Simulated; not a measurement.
Consider NaHF$_{2}$.

```yaml
crystal:
  lattice:
    - [3.47353, 0.00000, 0.00000]
    - [-1.73676, 3.00817, 0.00000]
    - [0.00000, 0.00000, 13.82664]
  atoms:
    - { symbol: Na, position: [0.00000, 0.00000, 0.00000] }
    - { symbol: Na, position: [0.66667, 0.33333, 0.33333] }
    - { symbol: Na, position: [0.33333, 0.66667, 0.66667] }
    - { symbol: H, position: [0.33333, 0.66667, 0.16667] }
    - { symbol: H, position: [0.00000, 0.00000, 0.50000] }
    - { symbol: H, position: [0.66667, 0.33333, 0.83333] }
    - { symbol: F, position: [0.33333, 0.66667, 0.08395] }
    - { symbol: F, position: [0.00000, 0.00000, 0.41729] }
    - { symbol: F, position: [0.66667, 0.33333, 0.75062] }
    - { symbol: F, position: [0.33333, 0.66667, 0.24938] }
    - { symbol: F, position: [0.00000, 0.00000, 0.58271] }
    - { symbol: F, position: [0.66667, 0.33333, 0.91605] }
```

Space group R-3m.

These are results of DFT PBE+D3(BJ), scalar-relativistic, plane waves, PAW, not measurements.

Predict the valence pseudo-density and electron localisation function between the atoms.

Answer. F–H (1.14 Å): ρ at the midpoint is about 2.8 e/Å³; the ELF peaks at about 0.80 between the atoms.

Does the calculation make it a metal, or give it a gap?

Answer. It is gapped, with a Kohn–Sham gap of 6.9 eV on the k-point mesh, an upper bound to the gap of this method.

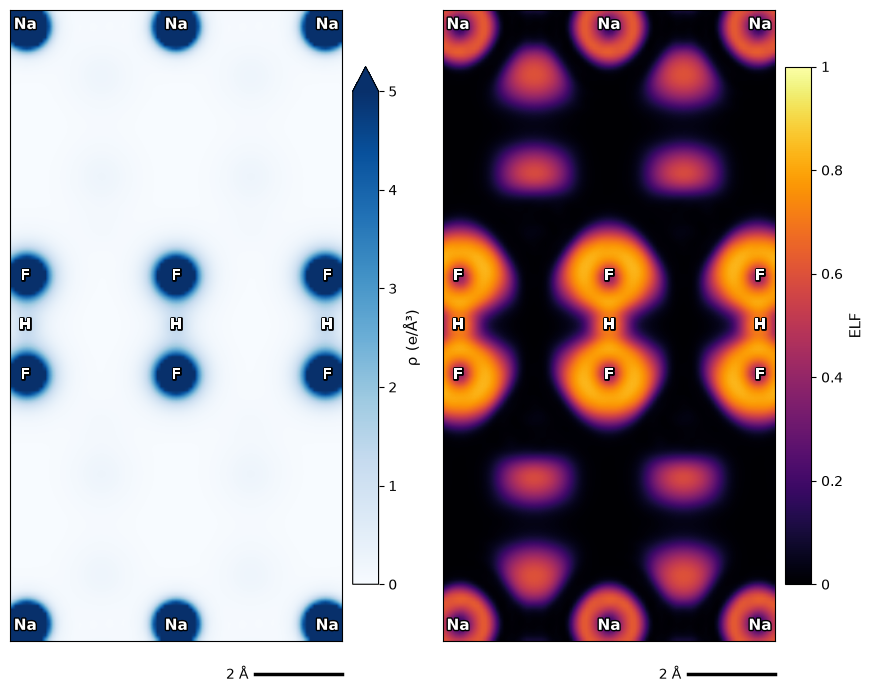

Computed valence pseudo-density and electron localisation function on the (100) plane of the conventional cell, in this order. 

Core electrons are frozen (PAW), and the valence fields are smoothed inside the atomic spheres.

The PBE+D3(BJ) cell relaxation behind this (4 atoms in its input) took 14 s on one thread of Intel Xeon Platinum 8488C (Sapphire Rapids). The command was `dft run input.yaml --threads 1 --pin off --max-ram 2560MiB --backend cpu --events-out ev --progress --plain --runs-dir out`. The host was shared, and the program was a development build.
